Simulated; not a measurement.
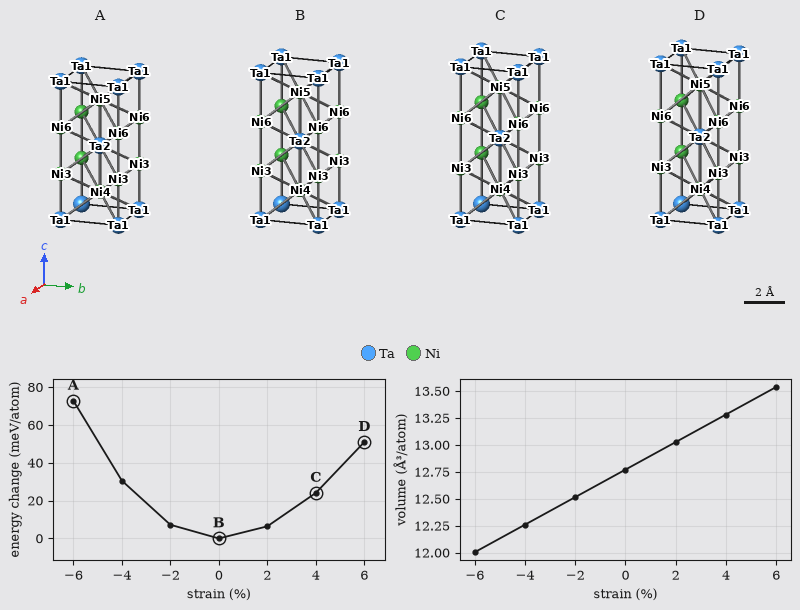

Members of a series of calculations on a crystal of TaNi2 (set up in I4/mmm), marked on the first curve. Style: ball-and-stick. Shown: the cell of the calculation, slightly off an axis.

Computed with an electronic-structure code, DFT PBEsol, scalar-relativistic, plane waves, PAW. Set-up: plane-wave cutoff 420 eV; k-point mesh 12 × 12 × 6; occupations gaussian; smearing width 0.1 eV; no spin polarisation.

**Describe the series.**

Strain along c alone, the other axes held, atoms relaxed. A (strain −6.0 %): energy change 72.8 meV/atom, volume 12.00 Å³ per atom. B (strain 0.0 %): energy change 0.0 meV/atom, volume 12.77 Å³ per atom. C (strain 4.0 %): energy change 24.1 meV/atom, volume 13.28 Å³ per atom. D (strain 6.0 %): energy change 50.9 meV/atom, volume 13.54 Å³ per atom. The rest compares A with D. Cell: a = b unchanged at 3.136 Å, c 7.326 → 8.261 Å (+12.8 %). Volume +12.8 %. Some distances before and after: Ni–Ta 2.439 → 2.769 Å, Ni–Ni 2.448 → 2.722 Å, Ni–Ni 2.528 → 2.627 Å.

Wall times with 6 atoms in the input, where recorded: PBEsol single point, 29 s; PBEsol relaxation (6 runs), 57 to 98 s each. They ran on one thread (processor not recorded). This isn't a like-for-like benchmark. The program was a development build.
